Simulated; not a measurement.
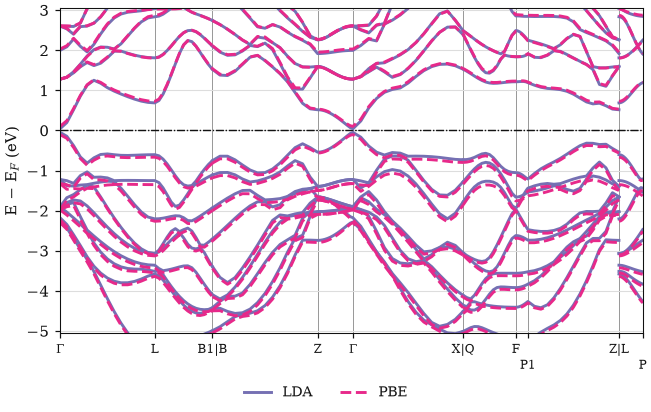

Band structures of Bi2Se3, space group R-3m, 5 atoms in the primitive cell (a = 4.143 Å, c = 28.636 Å (hexagonal axes)), by two methods on the same cell. Each is counted from its own Fermi level.

What changes from one method to the other?

Answer. LDA gives a gap of 0.09 eV along the path and PBE gives a gap of 0.21 eV along the path. Over the top 3 filled bands the two differ by 0.07 eV on average.

Settings. LDA: PseudoDojo standard (LDA files), no spin polarisation, no spin-orbit coupling, 8×8×8 k mesh, 1170 eV cutoff, Fermi-Dirac smearing of 0.05 eV. PBE: SPMS NC, no spin polarisation, no spin-orbit coupling, 8×8×8 k mesh, 816 eV cutoff, Fermi-Dirac smearing of 0.05 eV.

In reduced coordinates of the cell that was run, L is (0.5, 0, 0), B1 is (0.5, 0.177, −0.177), B is (0.823, 0.5, 0.177), Z is (0.5, 0.5, 0.5), X is (0.339, 0, −0.339), Q is (0.661, 0.339, 0), F is (0.5, 0.5, 0), P1 is (0.661, 0.661, 0.177) and P is (0.823, 0.339, 0.339). Spin-orbit coupling is left out, which matters for Bi and Se and can close so small a gap. With spin-orbit coupling the bands at Γ invert, which makes this a topological insulator.

Wall-clock times with 5 atoms in the input: PBE band structure, 75 s on 2 threads of Arm Neoverse V2; LDA band structure, 2.2 min on 2 threads of Arm Neoverse V1. Each time covers all that its run computed. The hosts were shared, so the times are rough. The program was a development build.
